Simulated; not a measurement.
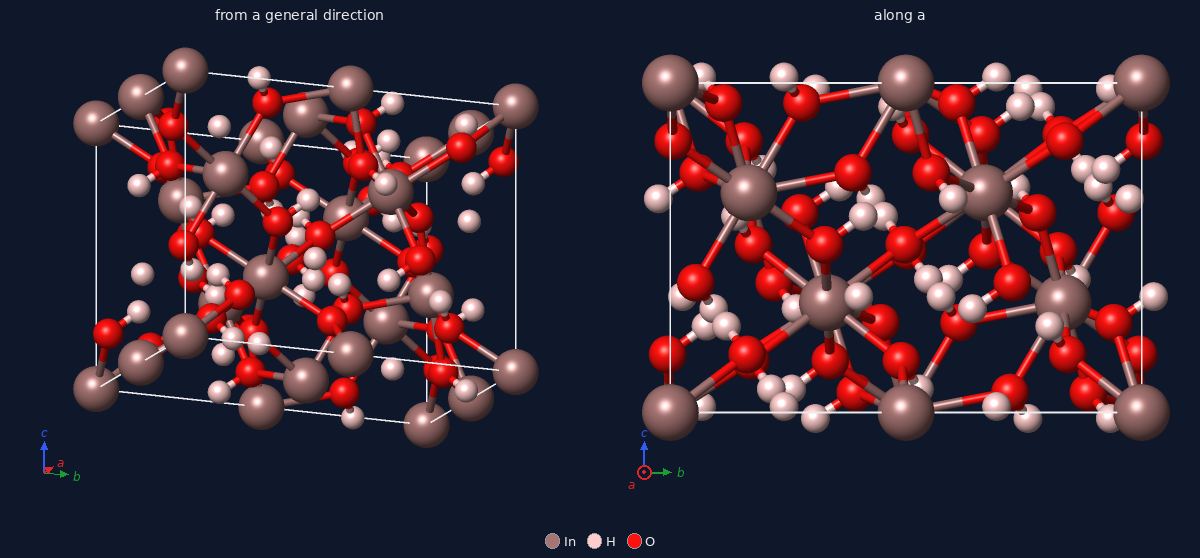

A ball-and-stick rendering, viewed from a general direction and along the a axis. Thin lines show the conventional unit cell, with boundary atoms drawn in all their periodic places.

Unit-cell dimensions: a = 11.299 Å, b = 11.299 Å, c = 6.842 Å, α = 90.00°, β = 90.00°, γ = 120.00°.

The composition is InH3O3.

Q: Identify the Bravais lattice.

A: Rhombohedral (trigonal R) lattice; the crystal system is trigonal.

Q: Describe the environment of the O atoms.

A: Two In and one H (about 2.2 Å to In, 1.0 Å to H).

Q: To which atoms is each In bonded?

A: Six O in an octahedral arrangement at about 2.2 Å.

Q: Describe the bonded network.

A: The bonds build a three-dimensional framework.

It goes back to a structure listed in the Materials Project. Earlier steps of the study may have refined or changed the cell and positions. It went into a calculation with the program.

At this level of theory the cell isn't at rest (compressed, at 5 GPa), so its distances can differ from those at equilibrium, the more so the softer the solid.

Timing: the run behind this (28 atoms in its input) took 56 s on one thread of Arm Neoverse V1. Launch command: `dft run input.yaml --threads 1 --pin off --max-ram 2560MiB --backend cpu --events-out ev --progress --plain --runs-dir out`. The host was shared, so the time is rough. The program was a development build.
